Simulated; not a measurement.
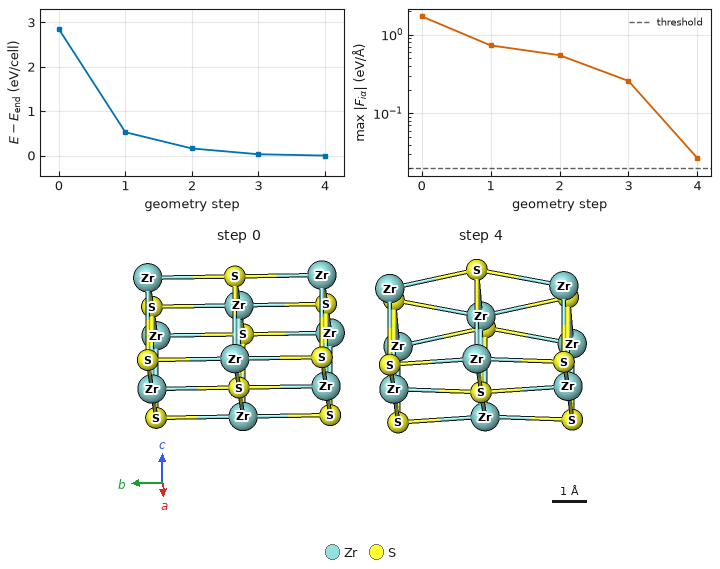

First and last geometry of a constrained relaxation of a slab of composition ZrS (cut from the Fm-3m phase), with the history of the run. A ball-and-stick model of the atoms within 5.0 Å of the atom that moves most (axes of the 1 × 2 repeat of the cell, outlined in the plane, without the vacuum (origin shifted)), seen from a free direction.

Case: flat (0 0 1) slab. 12 atoms are held fixed.

Method: DFT PBE, scalar-relativistic, plane waves, PAW.

Input
```yaml
crystal:
  lattice:
    - [15.6855606117, 0.0, 0.0]
    - [0.0, 5.2285202039, 0.0]
    - [0.0, 0.0, 19.8427803058]
  atoms:
    - { symbol: Zr, position: [0.0, 0.0, 0.0755942452] }
    - { symbol: S, position: [0.1666666667, 0.0, 0.0755942452] }
    - { symbol: Zr, position: [0.0, 0.5, 0.2073429247] }
    - { symbol: S, position: [0.1666666667, 0.5, 0.2073429247] }
    - { symbol: Zr, position: [0.1666666667, 0.0, 0.2073429247] }
    - { symbol: S, position: [0.0, 0.0, 0.2073429247] }
    - { symbol: Zr, position: [0.1666666667, 0.5, 0.0755942452] }
    - { symbol: S, position: [0.0, 0.5, 0.0755942452] }
    - { symbol: Zr, position: [0.3333333333, 0.0, 0.0755942452] }
    - { symbol: S, position: [0.5, 0.0, 0.0755942452] }
    - { symbol: Zr, position: [0.3333333333, 0.5, 0.2073429247] }
    - { symbol: S, position: [0.5, 0.5, 0.2073429247] }
    - { symbol: Zr, position: [0.5, 0.0, 0.2073429247] }
    - { symbol: S, position: [0.3333333333, 0.0, 0.2073429247] }
    - { symbol: Zr, position: [0.5, 0.5, 0.0755942452] }
    - { symbol: S, position: [0.3333333333, 0.5, 0.0755942452] }
    - { symbol: Zr, position: [0.6666666667, 0.0, 0.0755942452] }
    - { symbol: S, position: [0.8333333333, 0.0, 0.0755942452] }
    - { symbol: Zr, position: [0.6666666667, 0.5, 0.2073429247] }
    - { symbol: S, position: [0.8333333333, 0.5, 0.2073429247] }
    - { symbol: Zr, position: [0.8333333333, 0.0, 0.2073429247] }
    - { symbol: S, position: [0.6666666667, 0.0, 0.2073429247] }
    - { symbol: Zr, position: [0.8333333333, 0.5, 0.0755942452] }
    - { symbol: S, position: [0.6666666667, 0.5, 0.0755942452] }
    - { symbol: Zr, position: [0.0, 0.0, 0.3390916041] }
    - { symbol: S, position: [0.1666666667, 0.0, 0.3390916041] }
    - { symbol: Zr, position: [0.1666666667, 0.5, 0.3390916041] }
    - { symbol: S, position: [0.0, 0.5, 0.3390916041] }
    - { symbol: Zr, position: [0.3333333333, 0.0, 0.3390916041] }
    - { symbol: S, position: [0.5, 0.0, 0.3390916041] }
    - { symbol: Zr, position: [0.5, 0.5, 0.3390916041] }
    - { symbol: S, position: [0.3333333333, 0.5, 0.3390916041] }
    - { symbol: Zr, position: [0.6666666667, 0.0, 0.3390916041] }
    - { symbol: S, position: [0.8333333333, 0.0, 0.3390916041] }
    - { symbol: Zr, position: [0.8333333333, 0.5, 0.3390916041] }
    - { symbol: S, position: [0.6666666667, 0.5, 0.3390916041] }
basis:
  ecutwfc: 420
kpoints:
  mp_grid: { grid: [3, 8, 1] }
hamiltonian:
  xc: pbe
scf:
  occupations: { method: gaussian, width: 0.1 }
output:
  forces: true
  eigenvalues: true
  populations: true
  write_density: true
  write_potential: true
  elf: true
  volumetric_format: npy
relax:
  adjacent_minimum: "off"
  f_tol: 0.02
  max_steps: 45
  constraints: [{ sites: [0, 1, 6, 7, 8, 9, 14, 15, 16, 17, 22, 23] }]
efield:
  axis: 3
  dipole_correction: true
  ramp_width: 0.04
```

Run as
```bash
dft run input.yaml --threads 4 --pin off --max-ram 11264MiB --backend cpu --events-out ev --progress --plain --runs-dir out
```

### What do the curves and the structures tell?

The run was cut off at its time limit before the relaxation converged, so the last structure is only a point on the way. After 4 geometry steps the energy has fallen by 2.852 eV per cell of the calculation. Largest force component left free by the constraints: 1.7 eV/Å at the start, 0.027 eV/Å at the end. The largest moves, 0.34 Å, are those of Zr25, Zr27, Zr29, Zr31, Zr33 and Zr35. Zr25 goes along the normal (−c). By element the largest moves are Zr 0.34 Å, S 0.21 Å. The cell stays as it was. Among the contacts that change: Zr21–Zr25 3.697 → 3.467 Å, Zr21–S34 2.614 → 2.834 Å, S20–Zr35 2.614 → 2.418 Å, S26–Zr27 2.614 → 2.673 Å. Among the angles between lasting bonds that change: S26–Zr25–S34 180.0° → 155.9°, S6–Zr25–S26 90.0° → 102.0°, S26–Zr25–S28 90.0° → 87.5°. The run took 15 min on 4 threads of Arm Neoverse V2, with other jobs on the host, peak memory 6.5 GiB.

```csv
step,"E − E(0), meV/atom","largest force component, eV/Å"
0,0.00,1.7019
1,-64.61,0.7277
2,-74.77,0.5462
3,-78.40,0.2570
4,-79.23,0.0268
```
